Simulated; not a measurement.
# Calculations on NaZnSb

### Relaxation

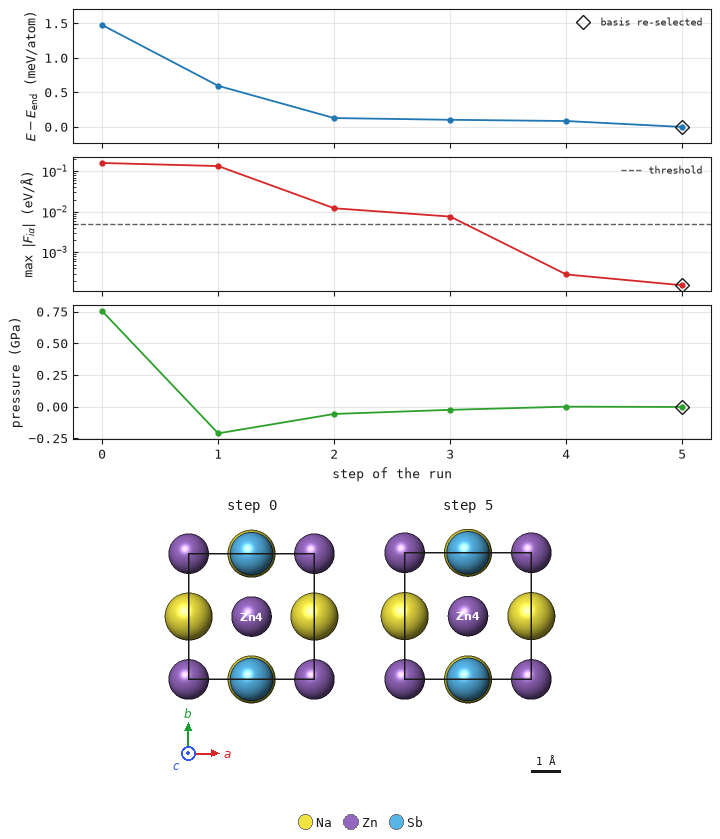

First and last geometry of a relaxation of crystalline NaZnSb (set up in P4/nmm), with the history of the run. A spheres-only model of the cell of the calculation, seen along the c axis.

The calculation used an electronic-structure code, DFT PBE, scalar-relativistic, plane waves, PAW. Set-up: plane-wave cutoff 420 eV; k-point mesh 8 × 8 × 6; occupations gaussian; smearing width 0.1 eV; no spin polarisation; cell and atoms relaxed; force threshold 0.005 eV/Å; at most 80 steps.

Question: What do the curves and the structures tell?

Answer: It converged. The largest moves relative to the cell, 0.034 Å, are those of Na atoms. By element the largest moves are Na 0.034 Å, Sb 0.016 Å. Zn stays in place. The drawn cell changes as follows: a = b 4.440 → 4.472 Å (+0.7 %), c 7.490 → 7.498 Å (+0.1 %); the volume changes by +1.6 %. Near-neighbour distances that change, for instance: Sb–Zn 2.769 → 2.792 Å, Na–Sb 3.236 → 3.257 Å, Na–Zn 3.418 → 3.405 Å, Na–Sb 3.278 → 3.287 Å. The space group stays P4/nmm (No. 129). After 4 accepted moves (5 points after the start) the energy has fallen by 1.5 meV per atom. Largest force component: 0.16 eV/Å at the start, 0.00015 eV/Å at the end. Pressure: 0.76 GPa at the start and 0.00 GPa at the end. The SCF was repeated once at an unchanged geometry on a basis and grid sized afresh for the cell, which shifted the energy by 0.1 meV per atom at most.

```json
{"step": "0", "E − E(0), meV/atom": "0.00", "largest force component, eV/Å": "0.1601", "pressure, GPa": "0.76", "volume, Å³/atom": "24.609", "note": ""}
{"step": "1", "E − E(0), meV/atom": "-0.88", "largest force component, eV/Å": "0.1342", "pressure, GPa": "-0.21", "volume, Å³/atom": "25.011", "note": ""}
{"step": "2", "E − E(0), meV/atom": "-1.35", "largest force component, eV/Å": "0.0122", "pressure, GPa": "-0.06", "volume, Å³/atom": "25.045", "note": ""}
{"step": "3", "E − E(0), meV/atom": "-1.37", "largest force component, eV/Å": "0.0076", "pressure, GPa": "-0.02", "volume, Å³/atom": "25.019", "note": ""}
{"step": "4", "E − E(0), meV/atom": "-1.39", "largest force component, eV/Å": "0.0003", "pressure, GPa": "0.00", "volume, Å³/atom": "24.992", "note": ""}
{"step": "5", "E − E(0), meV/atom": "-1.48", "largest force component, eV/Å": "0.0002", "pressure, GPa": "0.00", "volume, Å³/atom": "24.992", "note": "same geometry, new basis"}
```

### Relaxation

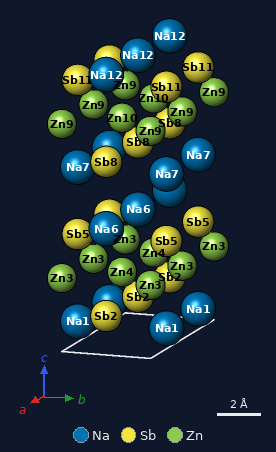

This is the input geometry for a relaxation of a slab of composition NaZnSb (cut from the P4/nmm phase). The picture is a spheres-only view of the 2 × 1 repeat of the cell, outlined in the plane, without the vacuum, seen slightly off an axis.

Case: (0 0 1) slab, atoms relaxed. The slab is the (0 0 1) face of NaZnSb.

Theory: DFT PBE, scalar-relativistic, plane waves, PAW.

Input
```yaml
crystal:
  lattice:
    - [4.4720260621, 0.0, 0.0]
    - [0.0, 4.4720260621, 0.0]
    - [0.0, 0.0, 27.6347601098]
  atoms:
    - { symbol: Na, position: [0.5, 0.0, 0.2713973261] }
    - { symbol: Sb, position: [0.0, 0.5, 0.3038093475] }
    - { symbol: Zn, position: [0.0, 0.0, 0.3643354307] }
    - { symbol: Zn, position: [0.5, 0.5, 0.3643354307] }
    - { symbol: Sb, position: [0.5, 0.0, 0.4248615139] }
    - { symbol: Na, position: [0.0, 0.5, 0.4572735354] }
    - { symbol: Na, position: [0.5, 0.0, 0.5427264646] }
    - { symbol: Sb, position: [0.0, 0.5, 0.5751384861] }
    - { symbol: Zn, position: [0.0, 0.0, 0.6356645693] }
    - { symbol: Zn, position: [0.5, 0.5, 0.6356645693] }
    - { symbol: Sb, position: [0.5, 0.0, 0.6961906525] }
    - { symbol: Na, position: [0.0, 0.5, 0.7286026739] }
basis:
  ecutwfc: 420
kpoints:
  mp_grid: { grid: [8, 8, 1] }
hamiltonian:
  xc: pbe
scf:
  occupations: { method: gaussian, width: 0.1 }
output:
  forces: true
  eigenvalues: true
relax:
  adjacent_minimum: "off"
  f_tol: 0.02
  max_steps: 60
efield:
  axis: 3
  dipole_correction: true
```

Q: Predict the outcome.

A: The largest moves relative to the layer's centre, 0.14 Å, are those of Na1 and Na12. Na12 goes along the normal (−c). By element the largest moves are Na 0.14 Å, Sb 0.04 Å. Zn stays in place. The lattice vectors keep their values. Near-neighbour distances that change, for instance: Na1–Zn3 3.405 → 3.305 Å, Na1–Sb2 3.287 → 3.244 Å, Sb2–Zn3 2.792 → 2.816 Å, Na6–Sb8 3.257 → 3.262 Å. The energy falls by 29.9 meV per cell of the calculation in 2 accepted moves (3 points after the start). The largest force component goes from 0.24 to 0.015 eV/Å. 1 step only repeated the SCF at the same geometry.

After the run, drawn alike:

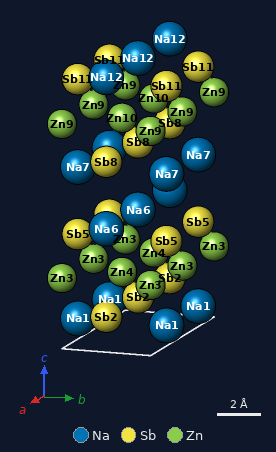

### A change

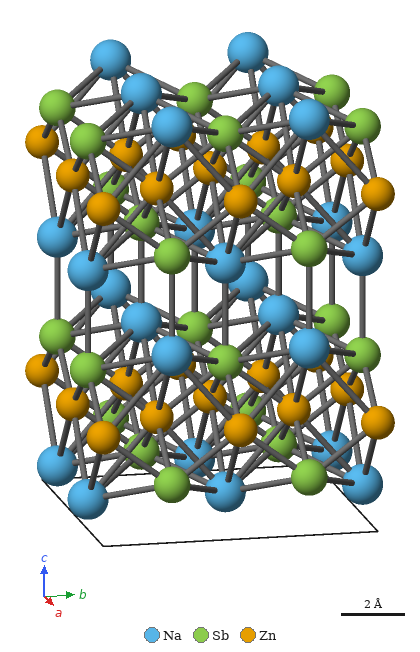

Reference structure: a (0 0 1) slab of NaZnSb as cut from the relaxed bulk. Style: ball-and-stick. Shown: the 2 × 2 repeat of the cell, outlined in the plane, without the vacuum, slightly off an axis.

These are results of DFT PBE, scalar-relativistic, plane waves, PAW, not measurements. Settings: plane-wave cutoff 420 eV; occupations gaussian; smearing width 0.1 eV; no spin polarisation. The k-mesh is chosen for each cell (8×8×5, 8×8×1).

The variant: The atoms of the slab are relaxed at the bulk's in-plane cell.

Input

The input is the one shown above.

Predict the response.

Answer. The surface energy (mean of the two faces) falls from 0.19 to 0.18 J/m². The top spacing, between the Na and Sb planes, goes from 0.90 to 0.72 Å (−19.4 %), the bottom one (Na to Sb) from 0.90 to 0.72 Å (−19.4 %). The work function of the top face goes from 2.51 to 2.78 eV. The lattice vectors keep their values. The largest moves relative to the layer's centre, 0.14 Å, are those of Na1 and Na12. Na12 goes along the normal (−c). By element the largest moves are Na 0.14 Å, Sb 0.04 Å. Zn stays in place. Near-neighbour distances before and after: Na–Zn 3.405 → 3.305 to 3.401 Å, Na–Sb 3.287 → 3.244 to 3.286 Å, Sb–Zn 2.792 → 2.791 to 2.816 Å, Na–Sb 3.257 → 3.262 Å.

The changed structure in the same view:

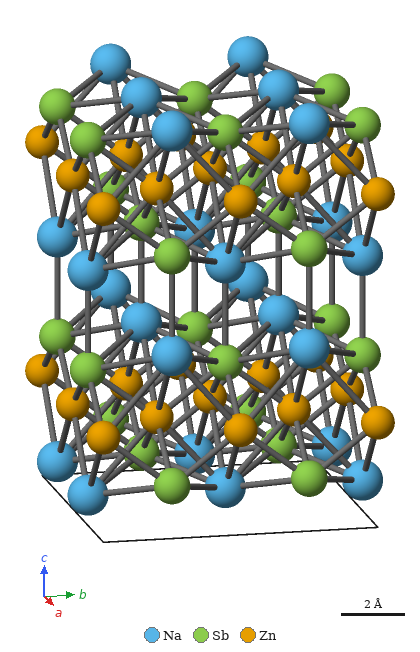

Wall times, where recorded: PBE single point (2 runs, 6 to 12 atoms), 13 to 48 s each; PBE cell relaxation (6 atoms), 1.9 min; PBE relaxation (12 atoms), 3.7 min. They ran on one thread (processor not recorded). This isn't a like-for-like benchmark. The program was a development build.
